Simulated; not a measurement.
Take the following structure.

```xyz
6
Lattice="4.6352 0.0000 0.0000 -2.3176 4.0142 0.0000 0.0000 0.0000 23.5154" Properties=species:S:1:pos:R:3 pbc="T T T"
Sb    0.0000    0.0000    7.5000
In    0.0000    2.6761    8.4462
Sb    0.0000    2.6761   11.2846
In    2.3176    1.3381   12.2308
Sb    2.3176    1.3381   15.0692
In    0.0000    0.0000   16.0154
```

What would you see if this were drawn?

The structure is one of InSb. With Z = 3, the cell contains 3 In, 3 Sb. In takes three kinds of site: 1b with four Sb in a tetrahedral arrangement at 2.84 Å; 1c with four Sb in a tetrahedral arrangement at 2.84 Å; 1a with three Sb in a trigonal pyramidal arrangement at 2.84 Å. Sb takes three kinds of site: 1a with three In in a trigonal pyramidal arrangement at 2.84 Å; 1b with four In in a tetrahedral arrangement at 2.84 Å; 1c with four In in a tetrahedral arrangement at 2.84 Å. The contacts within bonding distance build InSb layers parallel to (001).

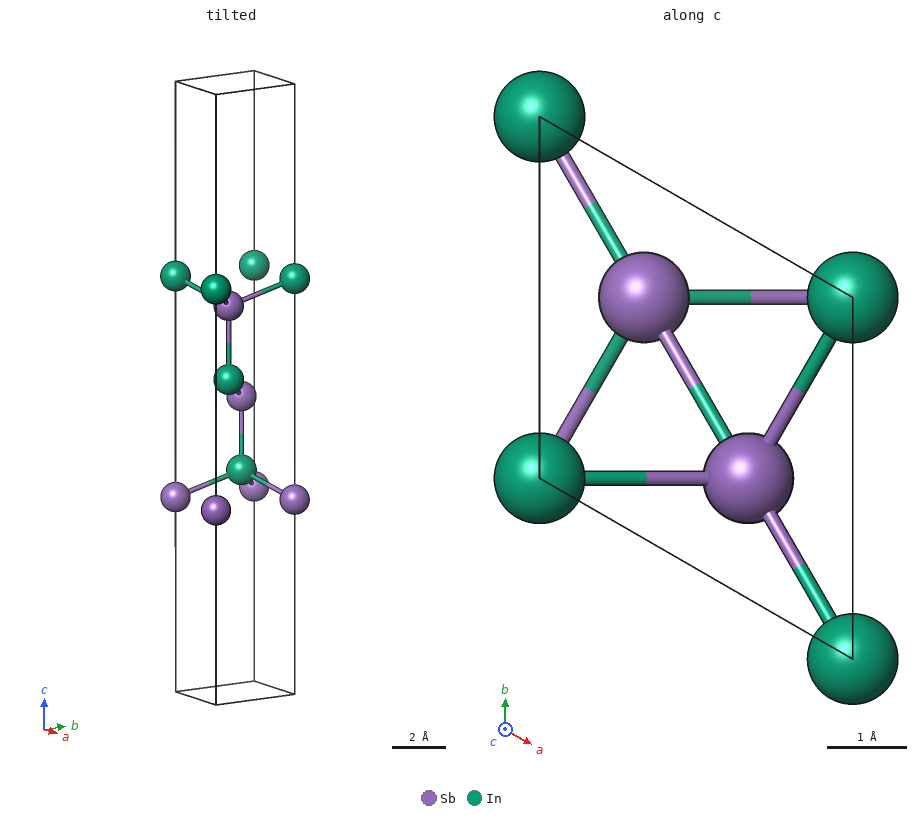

This ball-and-stick model is shown slightly off an axis and along the c axis. The edges of the simulation cell are marked. Colours: indium teal, antimony purple.

The structure was taken from a structure based on an entry of the Crystallography Open Database, from which, or from its relaxed cell, a slab was cut. Earlier steps of the study may have refined or changed the cell and positions. It was run through an electronic-structure code as a DFT input.

The r2SCAN single point behind this (6 atoms in its input) took 33 s on one thread (processor not recorded). The program was a development build.
